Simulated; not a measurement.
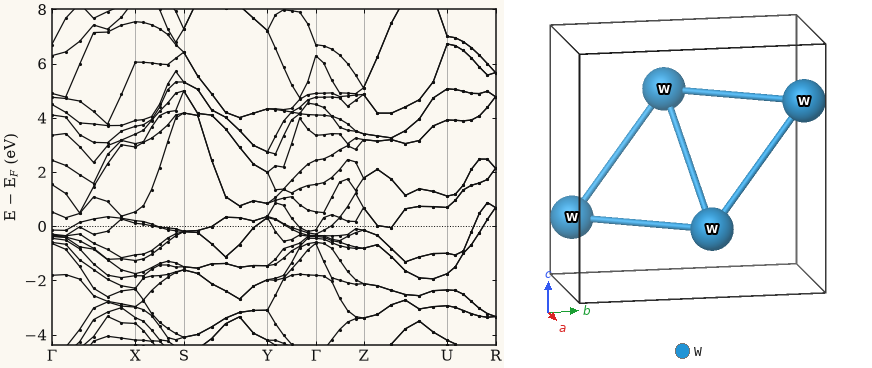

Band structure, beside the structure. Energies are counted from the Fermi level. The path runs straight from each named point to the next. The path has few k points, so lines between them are rough.

Input of the run:

```yaml
crystal:
  lattice:
    - [2.809662, 0.0, 0.0]
    - [0.0, 4.86387, 0.0]
    - [0.0, 0.0, 4.923695]
  atoms:
    - { symbol: W, position: [0.793172, 0.936843, 0.75] }
    - { symbol: W, position: [0.206828, 0.436843, 0.75] }
    - { symbol: W, position: [0.206828, 0.063157, 0.25] }
    - { symbol: W, position: [0.793172, 0.563157, 0.25] }
kpoints:
  mp_grid: { grid: [9, 6, 6] }
  band_path:
    path:
      - [0.0, 0.0, 0.0]
      - [0.5, 0.0, 0.0]
      - [0.5, 0.5, 0.0]
      - [0.0, 0.5, 0.0]
      - [0.0, 0.0, 0.0]
      - [0.0, 0.0, 0.5]
      - [0.5, 0.0, 0.5]
      - [0.5, 0.5, 0.5]
    npoints: 6
scf:
  occupations: { method: fermi_dirac, width: 0.05 }
hamiltonian:
  xc: pbesol
  pseudopotentials: { kind: all_electron, lapw: { basis_error: 0.002 } }
output:
  forces: true
  stress: true
  eigenvalues: true
```

System: W, space group Pbcm (No. 57), 4 atoms in the cell.

Method: PBEsol, all-electron LAPW, no spin polarisation, no spin-orbit coupling, 9×6×6 k mesh, Fermi-Dirac smearing of 0.05 eV.

Question: Is there a gap at the Fermi level?

Answer: A metal: bands cross the Fermi level along this path.

Spin-orbit coupling is left out, which matters for W. The k mesh is thin for a metal, so its Fermi level is uncertain. The cell is at −11 GPa in this functional. This isn't the form of W at room conditions, which is bcc. Bands are joined in order of energy, so crossings between the computed points show as kinks or gaps. In reduced coordinates of the cell that was run, X is (0.5, 0, 0), S is (0.5, 0.5, 0), Y is (0, 0.5, 0), Z is (0, 0, 0.5), U is (0.5, 0, 0.5) and R is (0.5, 0.5, 0.5).

Timing: the PBEsol band structure behind this (4 atoms in its input) took 1.7 min of wall time on 2 threads of Arm Neoverse V2, with a peak memory of 1.1 GiB. Command: `dft run input.yaml --threads 2 --pin off --max-ram 8192MiB --backend cpu --events-out ev --progress --plain --runs-dir out`. The host was shared, so the time is rough. The program was a development build.
